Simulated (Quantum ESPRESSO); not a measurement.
**Relaxation of cell and atoms of HfO₂ (part 1 of 2)**

- system: HfO₂ (P2₁/c, 12 atoms in the cell)
- method: Kohn-Sham DFT of a periodic cell, BP86, PseudoDojo 0.4.1 SR PBE standard (Quantum ESPRESSO 7.5)

The structure derives from an entry of the Crystallography Open Database. The run did not end well.

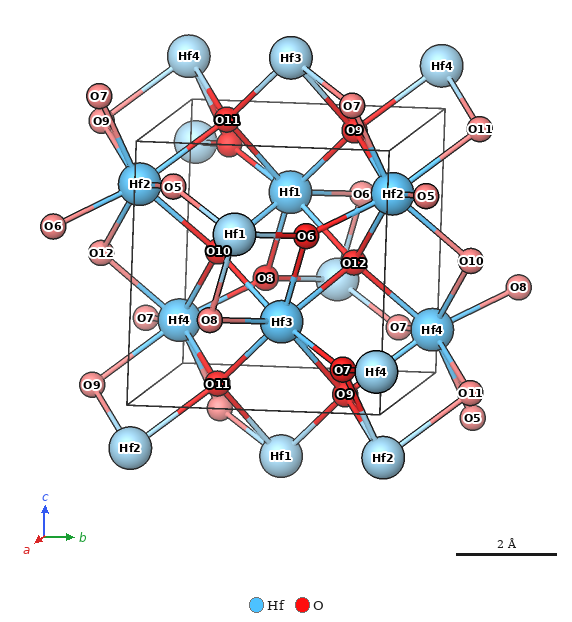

**Figure 1.** The input geometry (ball-and-stick view of the cell of the calculation, seen slightly off an axis; neighbours outside the cell are drawn fainter; atoms are numbered from 1 in the order of the input). Near neighbours in the crystal (not all of them lie inside the picture): Hf has 7 O at 2.03 to 2.25 Å; O has 3 Hf at 2.03 to 2.12 Å; O has 4 Hf at 2.14 to 2.25 Å.

### Input
```
&CONTROL
  calculation = 'vc-relax'
  prefix = 'pwscf'
  outdir = './tmp'
  pseudo_dir = './pseudo'
  tprnfor = .true.
  tstress = .true.
  disk_io = 'low'
  nstep = 40
  forc_conv_thr = 0.0004
  etot_conv_thr = 1d-05
/
&SYSTEM
  ibrav = 0
  nat = 12
  ntyp = 2
  ecutwfc = 84
  nbnd = 62
  input_dft = 'bp'
  occupations = 'smearing'
  smearing = 'fd'
  degauss = 0.00367493
/
&ELECTRONS
  conv_thr = 2.4d-09
  electron_maxstep = 120
  mixing_beta = 0.5
/
&IONS
  ion_dynamics = 'bfgs'
/
&CELL
  cell_dynamics = 'bfgs'
  press = 0
  press_conv_thr = 0.3
/
ATOMIC_SPECIES
Hf   178.4900 Hf.upf
O     15.9990 O.upf
CELL_PARAMETERS bohr
   9.6716183058    0.0000000000    0.0000000000
   0.0000000000    9.7995527645    0.0000000000
  -1.6226380164    0.0000000000    9.8527809459
ATOMIC_POSITIONS bohr
Hf     1.5157031277    4.5107341375    6.9757689097
Hf     5.7219581536    9.4105105197    7.8034025092
Hf     6.5332771618    5.2888186270    2.8770120362
Hf     2.3270221359    0.3890422447    2.0493784368
O     -0.6562535302    1.6502446855    8.3423496269
O      7.8939148115    6.5500210678    6.4368217920
O      8.7052338196    8.1493080789    1.5104313190
O      0.1550654780    3.2495316967    3.4159591540
O      2.7493076140    7.2702881960    9.6567106051
O      4.4883536673    2.3705118137    5.1224608138
O      5.2996726755    2.5292645685    0.1960703408
O      3.5606266222    7.4290409507    4.7303201321
K_POINTS automatic
3 3 3 0 0 0
```

Hardware: 1 thread of Arm Neoverse V2, 24 GiB of memory available, shared host.

Command:
```bash
OMP_NUM_THREADS=1 pw.x -in pw.in > pw.out
```

### Output
```
This program is part of the open-source Quantum ESPRESSO suite
     for quantum simulation of materials; please cite
         "P. Giannozzi et al., J. Phys.:Condens. Matter 21 395502 (2009);
         "P. Giannozzi et al., J. Phys.:Condens. Matter 29 465901 (2017);
         "P. Giannozzi et al., J. Chem. Phys. 152 154105 (2020);
          URL
     in publications or presentations arising from this work. More details at

     IMPORTANT: XC functional enforced from input :
     Exchange-correlation= BP
                           (   1   1   1   1   0   0   0)
     Any further DFT definition will be discarded
     Please, verify this is what you really want

     Message from routine setup:
     using ibrav=0 with symmetry is DISCOURAGED, use correct ibrav instead

     G-vector sticks info
     --------------------
     sticks:   dense  smooth     PW     G-vecs:    dense   smooth      PW
     Sum        2545    2545    681                97151    97151   13777

     Using Slab Decomposition

     bravais-lattice index     =            0
     lattice parameter (alat)  =       9.6716  a.u.
     unit-cell volume          =     933.8223 (a.u.)^3
     number of atoms/cell      =           12
     number of atomic types    =            2
     number of electrons       =        96.00
     number of Kohn-Sham states=           62
     kinetic-energy cutoff     =      84.0000  Ry
     charge density cutoff     =     336.0000  Ry
     scf convergence threshold =      2.4E-09
     mixing beta               =       0.5000
     number of iterations used =            8  plain     mixing
     energy convergence thresh.=      1.0E-05
     force convergence thresh. =      4.0E-04
     press convergence thresh. =      3.0E-01
     Exchange-correlation= BP
                           (   1   1   1   1   0   0   0)
     nstep                     =           40

     celldm(1)=   9.671618  celldm(2)=   0.000000  celldm(3)=   0.000000
     celldm(4)=   0.000000  celldm(5)=   0.000000  celldm(6)=   0.000000

     crystal axes: (cart. coord. in units of alat)
               a(1) = (   1.000000   0.000000   0.000000 )
               a(2) = (   0.000000   1.013228   0.000000 )
               a(3) = (  -0.167773   0.000000   1.018731 )

     reciprocal axes: (cart. coord. in units 2 pi/alat)
               b(1) = (  1.000000 -0.000000  0.164688 )
               b(2) = (  0.000000  0.986945 -0.000000 )
               b(3) = (  0.000000  0.000000  0.981613 )

     PseudoPot. # 1 for Hf read from file:
     Hf.upf
     Pseudo is Norm-conserving + core correction, Zval = 12.0
     Generated using ONCVPSP code by D. R. Hamann
     Using radial grid of 1656 points,  8 beta functions with:
                l(1) =   0
                l(2) =   0
                l(3) =   1
                l(4) =   1
                l(5) =   2
                l(6) =   2
                l(7) =   3
                l(8) =   3

     PseudoPot. # 2 for O  read from file:
     O.upf
     Pseudo is Norm-conserving + core correction, Zval =  6.0
     Generated using ONCVPSP code by D. R. Hamann
     Using radial grid of  936 points,  5 beta functions with:
                l(1) =   0
                l(2) =   0
                l(3) =   1
                l(4) =   1
                l(5) =   2

     atomic species   valence    mass     pseudopotential
     Hf               12.00   178.49000     Hf( 1.00)
     O                 6.00    15.99900     O ( 1.00)

      4 Sym. Ops., with inversion, found ( 2 have fractional translation)

   Cartesian axes

     site n.     atom                  positions (alat units)
         1        Hf     tau(   1) = (   0.1567166   0.4663888   0.7212618  )
         2        Hf     tau(   2) = (   0.5916237   0.9730027   0.8068352  )
         3        Hf     tau(   3) = (   0.6755102   0.5468391   0.2974696  )
         4        Hf     tau(   4) = (   0.2406032   0.0402251   0.2118961  )
         5        O      tau(   5) = (  -0.0678535   0.1706276   0.8625598  )
         6        O      tau(   6) = (   0.8161938   0.6772415   0.6655372  )
         7        O      tau(   7) = (   0.9000804   0.8426003   0.1561715  )
         8        O      tau(   8) = (   0.0160330   0.3359863   0.3531942  )
         9        O      tau(   9) = (   0.2842655   0.7517137   0.9984586  )
        10        O      tau(  10) = (   0.4640747   0.2450998   0.5296384  )
        11        O      tau(  11) = (   0.5479613   0.2615141   0.0202728  )
        12        O      tau(  12) = (   0.3681521   0.7681280   0.4890929  )

     number of k points=    10  Fermi-Dirac smearing, width (Ry)=  0.0037
                       cart. coord. in units 2pi/alat
        k(    1) = (   0.0000000   0.0000000   0.0000000), wk =   0.0740741
        k(    2) = (   0.0000000   0.0000000   0.3272043), wk =   0.1481481
        k(    3) = (   0.0000000   0.3289816   0.0000000), wk =   0.1481481
        k(    4) = (   0.0000000   0.3289816   0.3272043), wk =   0.2962963
        k(    5) = (   0.3333333   0.0000000   0.0548961), wk =   0.1481481
        k(    6) = (   0.3333333   0.0000000   0.3821005), wk =   0.1481481
        k(    7) = (   0.3333333   0.0000000  -0.2723082), wk =   0.1481481
        k(    8) = (   0.3333333   0.3289816   0.0548961), wk =   0.2962963
        k(    9) = (   0.3333333   0.3289816   0.3821005), wk =   0.2962963
        k(   10) = (   0.3333333   0.3289816  -0.2723082), wk =   0.2962963

     Dense  grid:    97151 G-vectors     FFT dimensions: (  60,  60,  60)

     Initial potential from superposition of free atoms

     starting charge      95.9926, renormalised to      96.0000
     Starting wfcs are   72 randomized atomic wfcs

     Self-consistent Calculation

     iteration #  1     ecut=    84.00 Ry     beta= 0.50
     Davidson diagonalization with overlap
     ethr =  1.00E-02,  avg # of iterations =  2.0

     total energy              =    -717.39028975 Ry
     estimated scf accuracy    <       4.24147426 Ry

     iteration #  2     ecut=    84.00 Ry     beta= 0.50
     Davidson diagonalization with overlap
     ethr =  4.42E-03,  avg # of iterations =  2.7

     total energy              =    -718.70852363 Ry
     estimated scf accuracy    <       1.09373718 Ry

     iteration #  3     ecut=    84.00 Ry     beta= 0.50
     Davidson diagonalization with overlap
     ethr =  1.14E-03,  avg # of iterations =  2.0

     total energy              =    -718.89020792 Ry
     estimated scf accuracy    <       0.03852577 Ry

     iteration #  4     ecut=    84.00 Ry     beta= 0.50
     Davidson diagonalization with overlap
     ethr =  4.01E-05,  avg # of iterations =  7.3

     total energy              =    -718.90062248 Ry
     estimated scf accuracy    <       0.01945952 Ry

     iteration #  5     ecut=    84.00 Ry     beta= 0.50
     Davidson diagonalization with overlap
     ethr =  2.03E-05,  avg # of iterations =  3.1

     total energy              =    -718.90115945 Ry
     estimated scf accuracy    <       0.00354348 Ry

     iteration #  6     ecut=    84.00 Ry     beta= 0.50
     Davidson diagonalization with overlap
     ethr =  3.69E-06,  avg # of iterations =  6.8

     total energy              =    -718.90180836 Ry
     estimated scf accuracy    <       0.00007001 Ry

     iteration #  7     ecut=    84.00 Ry     beta= 0.50
     Davidson diagonalization with overlap
     ethr =  7.29E-08,  avg # of iterations =  4.7

     total energy              =    -718.90185385 Ry
     estimated scf accuracy    <       0.00004156 Ry

     iteration #  8     ecut=    84.00 Ry     beta= 0.50
     Davidson diagonalization with overlap
     ethr =  4.33E-08,  avg # of iterations =  2.0

     total energy              =    -718.90185865 Ry
     estimated scf accuracy    <       0.00000451 Ry

     iteration #  9     ecut=    84.00 Ry     beta= 0.50
     Davidson diagonalization with overlap
     ethr =  4.70E-09,  avg # of iterations =  3.0

     total energy              =    -718.90185974 Ry
     estimated scf accuracy    <       0.00000045 Ry

     iteration # 10     ecut=    84.00 Ry     beta= 0.50
     Davidson diagonalization with overlap
     ethr =  4.71E-10,  avg # of iterations =  2.3

     total energy              =    -718.90185983 Ry
     estimated scf accuracy    <       0.00000003 Ry

[... 128 further cycles ...]
     iteration #  5     ecut=    84.00 Ry     beta= 0.50
     Davidson diagonalization with overlap
     ethr =  7.13E-12,  avg # of iterations =  2.0

     total energy              =    -718.90548143 Ry
     estimated scf accuracy    <          4.1E-10 Ry

     iteration #  6     ecut=    84.00 Ry     beta= 0.50
     Davidson diagonalization with overlap
     ethr =  4.27E-13,  avg # of iterations =  3.6

     total energy              =    -718.90548143 Ry
     estimated scf accuracy    <          4.2E-11 Ry

     iteration #  7     ecut=    84.00 Ry     beta= 0.50
     Davidson diagonalization with overlap
     ethr =  1.00E-13,  avg # of iterations =  2.3

     End of self-consistent calculation

          k = 0.0000 0.0000 0.0000 ( 12117 PWs)   bands (ev):

   -50.1151 -50.0967 -50.0942 -50.0936 -19.1334 -19.1025 -19.0792 -18.9034
   -18.8383 -18.8070 -18.7787 -18.7449 -18.7197 -18.7130 -18.6655 -18.6139
    -7.5800  -6.2598  -6.1361  -6.0615  -5.6255  -5.5735  -5.4944  -5.4089
     4.9515   5.0589   5.5707   5.7823   5.8860   6.2161   6.9821   7.2693
     7.4671   7.6361   7.6459   7.7679   8.3161   8.4629   8.4968   8.5509
     8.7251   9.2175   9.2215   9.3713   9.7807   9.8424  10.1383  10.3636
    14.9331  15.3892  15.5049  15.8701  16.0439  16.1794  16.4416  16.5554
    16.8204  16.9632  17.4583  17.6339  17.8416  18.2608

          k = 0.0008 0.0000 0.3242 ( 12104 PWs)   bands (ev):

   -50.1104 -50.1010 -50.0942 -50.0941 -19.0692 -19.0378 -19.0089 -18.9519
   -18.9182 -18.8063 -18.7671 -18.7628 -18.7276 -18.6995 -18.6912 -18.6794
    -7.1877  -6.3934  -6.1444  -6.0431  -5.7253  -5.6263  -5.6109  -5.4824
     5.2958   5.5824   5.8803   6.0505   6.4073   6.5556   6.5606   6.8108
     6.9574   7.5516   7.7442   7.8499   8.0114   8.1430   8.3691   8.5084
     8.8420   8.9432   9.0387   9.3762   9.6156   9.7363   9.7994  10.0083
    15.0329  15.2040  15.4488  15.7666  16.2946  16.4210  16.8768  16.9098
    17.1085  17.1843  17.4799  17.7262  18.0939  18.4532

          k = 0.0000 0.3286 0.0000 ( 12166 PWs)   bands (ev):

   -50.1112 -50.1027 -50.0931 -50.0927 -19.0751 -19.0574 -18.9930 -18.9220
   -18.8956 -18.8236 -18.8006 -18.7820 -18.7381 -18.7338 -18.6728 -18.6283
    -7.1641  -6.3619  -6.0620  -6.0387  -5.8535  -5.6315  -5.5508  -5.5386
     5.2541   5.3388   5.7274   5.9840   6.2834   6.4252   6.6768   6.7293
     6.8997   7.5407   7.7565   7.8918   8.1556   8.3930   8.7505   8.7522
     8.8577   8.9298   9.3141   9.3601   9.4405   9.5842  10.0185  10.0285
    15.3811  15.4386  15.6261  15.8450  16.0147  16.2759  16.5304  16.6448
    16.9949  17.3814  17.5072  17.8837  17.9167  18.3836

          k = 0.0008 0.3286 0.3242 ( 12147 PWs)   bands (ev):

   -50.1075 -50.1022 -50.0957 -50.0943 -19.0348 -19.0048 -18.9771 -18.9720
   -18.9192 -18.8644 -18.7950 -18.7631 -18.7330 -18.7160 -18.6882 -18.6633
    -6.8937  -6.3405  -6.2995  -6.1641  -5.7389  -5.6453  -5.5986  -5.5573
     5.7177   5.8108   5.9504   6.0749   6.3283   6.5145   6.6402   6.8299
     7.0531   7.3455   7.5601   7.7685   8.0130   8.1910   8.3944   8.4787
     8.6405   8.8075   9.1764   9.3197   9.4945   9.5895   9.7643   9.8591
    15.2349  15.3443  15.5877  15.6477  16.0772  16.2932  16.7744  16.8627
    17.0353  17.2072  17.6289  17.7227  18.4059  18.5423

          k = 0.3318 0.0000 0.0552 ( 12162 PWs)   bands (ev):

   -50.1103 -50.0990 -50.0982 -50.0921 -19.0893 -19.0348 -19.0109 -18.9354
   -18.8404 -18.8226 -18.8031 -18.7926 -18.7223 -18.7175 -18.6835 -18.6733
    -7.2015  -6.1632  -6.1313  -6.1078  -5.9452  -5.5756  -5.5367  -5.4968
     4.9541   5.3406   5.8422   5.9414   5.9488   6.2304   6.8625   6.8938
     7.2356   7.3867   7.8319   7.9703   8.0447   8.3613   8.5967   8.8886
     8.9937   9.0144   9.0321   9.4761   9.6297   9.7965   9.8396  10.3043
    14.5950  15.3363  15.4662  15.5526  16.1552  16.4046  16.4258  16.7266
    17.3913  17.4155  17.4992  17.7663  18.0342  18.3521

          k = 0.3326 0.0000 0.3794 ( 12144 PWs)   bands (ev):

   -50.1041 -50.1027 -50.1004 -50.0924 -19.0258 -18.9919 -18.9838 -18.9545
   -18.9086 -18.8911 -18.8319 -18.7648 -18.7081 -18.6983 -18.6916 -18.6855
    -6.8013  -6.4064  -6.1112  -6.0160  -5.9968  -5.7479  -5.5786  -5.5669
     5.4728   5.6568   5.9292   6.2163   6.2512   6.3221   6.7302   6.9194
     7.1489   7.2848   7.3032   7.8751   7.9561   8.4559   8.4919   8.6825
     8.8837   8.8974   9.0796   9.1808   9.3036   9.5607   9.9019  10.1310
    14.6106  14.9804  15.6657  15.8325  16.0289  16.2422  16.6240  16.9246
    17.3162  17.3546  17.7120  18.0302  18.2501  18.7815

          k = 0.3310 0.0000-0.2690 ( 12163 PWs)   bands (ev):

   -50.1093 -50.0994 -50.0957 -50.0952 -19.0663 -19.0646 -18.9888 -18.9798
   -18.8732 -18.8390 -18.8066 -18.7925 -18.7158 -18.7085 -18.6692 -18.6220
    -7.0251  -6.3437  -6.1349  -6.0592  -5.7704  -5.7090  -5.6076  -5.5614
     5.4560   5.5928   5.7074   6.0523   6.1451   6.4928   6.6356   6.7090
     7.1534   7.6631   7.7194   7.8504   8.0209   8.2768   8.4442   8.7502
     8.9869   9.0490   9.0796   9.2513   9.3492   9.6530   9.6767  10.0516
    14.8359  14.9859  15.6494  15.7348  16.1623  16.2086  16.5021  16.5566
    16.9746  17.5692  18.0231  18.0902  18.3424  18.4590

          k = 0.3318 0.3286 0.0552 ( 12143 PWs)   bands (ev):

   -50.1075 -50.1022 -50.0962 -50.0936 -19.0666 -19.0233 -18.9915 -18.9561
   -18.9131 -18.8528 -18.7888 -18.7599 -18.7256 -18.7103 -18.6879 -18.6561
    -6.9329  -6.3745  -6.0878  -6.0635  -5.9265  -5.7416  -5.5757  -5.5194
     5.2996   5.8119   5.9008   6.1964   6.2081   6.4698   6.5771   6.7950
     7.0943   7.3534   7.6479   7.9503   8.1012   8.2972   8.4311   8.6724
     8.8214   8.9879   9.1583   9.3185   9.3907   9.6477   9.6549   9.9077
    14.9065  15.1862  15.5402  15.8341  16.1741  16.3806  16.5992  16.6777
    16.8717  17.0270  17.8604  18.1262  18.2544  18.3239

          k = 0.3326 0.3286 0.3794 ( 12135 PWs)   bands (ev):

   -50.1035 -50.1017 -50.0996 -50.0948 -19.0760 -19.0466 -19.0324 -18.9881
   -18.8511 -18.8403 -18.7762 -18.7368 -18.7186 -18.7117 -18.6843 -18.6681
    -6.6741  -6.4889  -6.4125  -6.2238  -5.6681  -5.6380  -5.6147  -5.5185
     5.6774   5.9866   6.1651   6.2630   6.3101   6.5055   6.5722   6.7906
     7.1329   7.3962   7.6227   7.7980   8.0216   8.1853   8.3594   8.5386
     8.7236   8.7616   8.9595   9.1143   9.2363   9.5546   9.6048   9.8993
    14.7379  15.1524  15.5263  15.7872  16.0009  16.2724  16.5893  16.7755
    16.8860  17.3077  17.5279  17.9154  18.4453  18.6469

          k = 0.3310 0.3286-0.2690 ( 12147 PWs)   bands (ev):

   -50.1068 -50.1016 -50.0961 -50.0951 -19.1103 -19.0808 -19.0567 -18.9918
   -18.8612 -18.7935 -18.7665 -18.7465 -18.7156 -18.6943 -18.6677 -18.6361
    -6.9103  -6.5151  -6.3078  -6.1766  -5.7248  -5.6601  -5.4736  -5.4548
     5.6507   5.8524   6.0088   6.2162   6.2703   6.4412   6.5865   6.9632
     7.0295   7.3540   7.5947   7.9623   8.0308   8.2095   8.4194   8.6277
     8.7457   8.9503   9.0249   9.1927   9.3530   9.4166   9.6407   9.7992
    14.9400  15.0373  15.5822  15.7695  16.0072  16.1661  16.4972  16.6801
    16.9851  17.2233  17.4353  17.7333  18.2639  18.4958

     the Fermi energy is    12.7287 ev

!    total energy              =    -718.90548143 Ry
     estimated scf accuracy    <          3.0E-12 Ry
     smearing contrib. (-TS)   =       0.00000000 Ry
     internal energy E=F+TS    =    -718.90548143 Ry

     The total energy is F=E-TS. E is the sum of the following terms:
     one-electron contribution =    -145.38156939 Ry
     hartree contribution      =     126.29380941 Ry
     xc contribution           =    -182.81681440 Ry
     ewald contribution        =    -517.00090705 Ry

     convergence has been achieved in   7 iterations

     Forces acting on atoms (cartesian axes, Ry/au):

     atom    1 type  1   force =    -0.00001971   -0.00009811   -0.00017013
     atom    2 type  1   force =     0.00001971   -0.00009811    0.00017013
     atom    3 type  1   force =     0.00001971    0.00009811    0.00017013
     atom    4 type  1   force =    -0.00001971    0.00009811   -0.00017013
     atom    5 type  2   force =     0.00001570   -0.00003841    0.00021191
     atom    6 type  2   force =    -0.00001570   -0.00003841   -0.00021191
     atom    7 type  2   force =    -0.00001570    0.00003841   -0.00021191
     atom    8 type  2   force =     0.00001570    0.00003841    0.00021191
     atom    9 type  2   force =     0.00024210   -0.00025998    0.00027354
     atom   10 type  2   force =    -0.00024210   -0.00025998   -0.00027354
     atom   11 type  2   force =    -0.00024210    0.00025998   -0.00027354
     atom   12 type  2   force =     0.00024210    0.00025998    0.00027354

     Total force =     0.001071     Total SCF correction =     0.000003

     Computing stress (Cartesian axis) and pressure
```

Cost: the BP86 cell relaxation behind this (12 atoms in its input) was stopped at its time limit after 40 min of wall time on one thread of Arm Neoverse V2. The machine was shared with other jobs.
